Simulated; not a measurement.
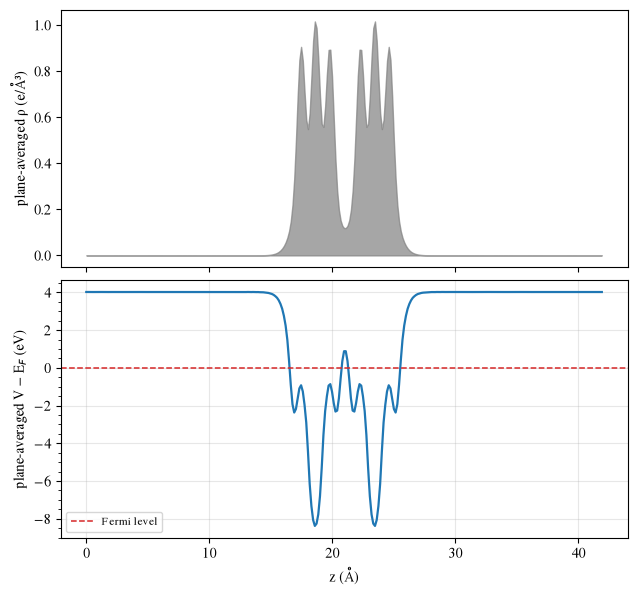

Figure. SnO (slab). Plane average of the electrostatic potential (local pseudopotential plus Hartree) felt by an electron and of the valence electron density across the slab.

The calculation used an electronic-structure code, DFT PBE+D3(BJ), scalar-relativistic, plane waves, PAW.

The density is the valence pseudo-density of a PAW calculation; it isn't the true density close to the nuclei.

### How far above the Fermi level of the calculation is the vacuum level?

4.0 eV. The slab has a gap, so where the Fermi level lies in it, or at its edge, is a convention, and this isn't a work function in the metallic sense.

### What are the slab's thickness and the vacuum gap?

The outermost nuclei are 7.2 Å apart, in 6 atomic planes; the rest of the cell's height, 34.9 Å, is vacuum.

The PBE+D3(BJ) relaxation behind this (8 atoms in its input) took 2.7 min of wall time on 2 threads of AMD EPYC 7R43 (Zen 3), with a peak memory of 1.2 GiB. The host was shared, so the time is rough. The program was a development build.
